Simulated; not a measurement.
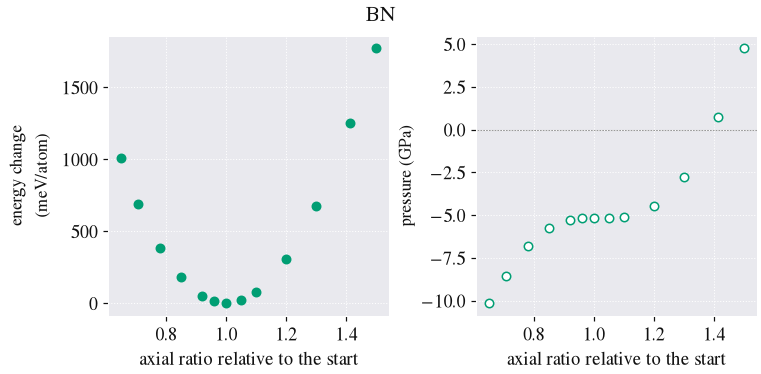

Energy change and pressure against relative axial ratio for BN, space group F-43m (No. 216).

The energy change is 1008 meV/atom at relative axial ratio 0.650 and 1771 meV/atom at 1.500; the lowest computed point is at relative axial ratio 1.000 (0 meV/atom). The pressure rises from −10.2 GPa at relative axial ratio 0.650 to 4.7 GPa at 1.500, and changes sign near 1.39.

How it was computed, with an electronic-structure code: deformation of a crystal at fixed volume, lengths along the axis scaled against those across it, fractional coordinates fixed, by plane-wave density functional theory with PAW datasets, free energies less that of the undisturbed cell, pressure positive in compression; scalar-relativistic. Level: r2SCAN, no spin polarisation.

wave cutoff 500 eV; k mesh 12×12×12; occupations Gaussian; smearing width 0.05 eV; k shift (0, 0, 0) (mesh steps); start as given; path tetragonal; axis direction (0, 0, 1) (Cartesian unit vector).

The given structure:
```yaml
crystal:
  lattice:
    - [0.00000, 1.81300, 1.81300]
    - [1.81300, 0.00000, 1.81300]
    - [1.81300, 1.81300, 0.00000]
  atoms:
    - { symbol: B, position: [0.00000, 0.00000, 0.00000] }
    - { symbol: N, position: [0.75000, 0.75000, 0.75000] }
```

Keep in mind: reference crystal is not relaxed.

Time and hardware: 13 of the runs behind this (r2SCAN single point; inputs of 2 atoms) took 8.8 to 18 s of wall time each (median 13 s), on one thread of AMD EPYC (Zen 3). Launch command: `dft run input.yaml --threads 1 --pin off --max-ram 2560MiB --backend cpu --events-out ev --progress --plain --runs-dir out`. The hosts were shared with other jobs. The program was a development build.
